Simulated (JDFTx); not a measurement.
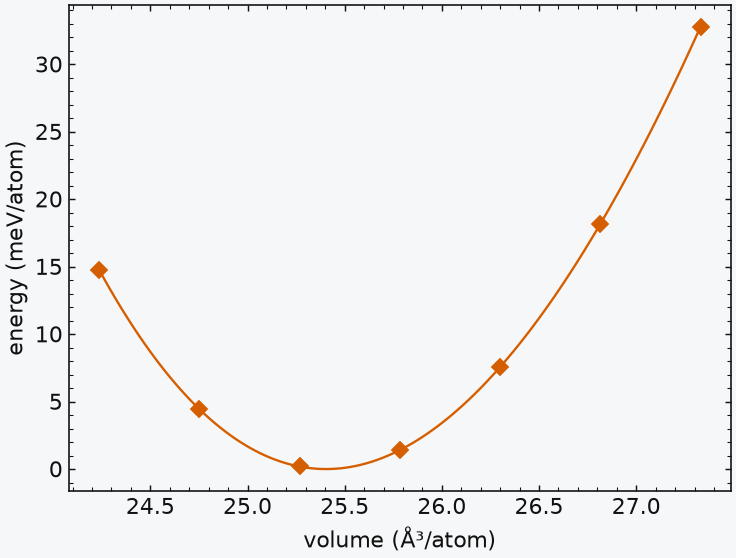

The picture above shows the energy against volume.

Calculation (JDFTx 1.7.0 (patched build)): plane-wave DFT, no spin polarisation; energies at scaled volumes of the given cell, shape and fractions fixed, counted from the fit's minimum, third-order Birch-Murnaghan fit. Level: PBEsol.

For which of these solids was it computed?
A. P, Cmce (No. 64)
B. Pb, Im-3m (No. 229)
C. ZrSe₂, P-3m1 (No. 164)

C, ZrSe₂: energy from 0.19 meV/atom to 32.77 meV/atom, V0 25.4 Å³/atom, B0 81.4 GPa. The others give: P, energy from 0.35 meV/atom to 20.41 meV/atom, V0 20.28 Å³/atom, B0 76.1 GPa; Pb, energy from 0.06 meV/atom to 42.13 meV/atom, V0 29.68 Å³/atom, B0 48.9 GPa.

For P, limits of the calculation: the atomic fractions, and in a volume scan the shape, are frozen while scaling, which makes layered, chain and framework solids too stiff.

For Pb, limits of the calculation: spin-orbit coupling left out, heavy elements.

For ZrSe₂, limits of the calculation: the atomic fractions, and in a volume scan the shape, are frozen while scaling, which makes layered, chain and framework solids too stiff.
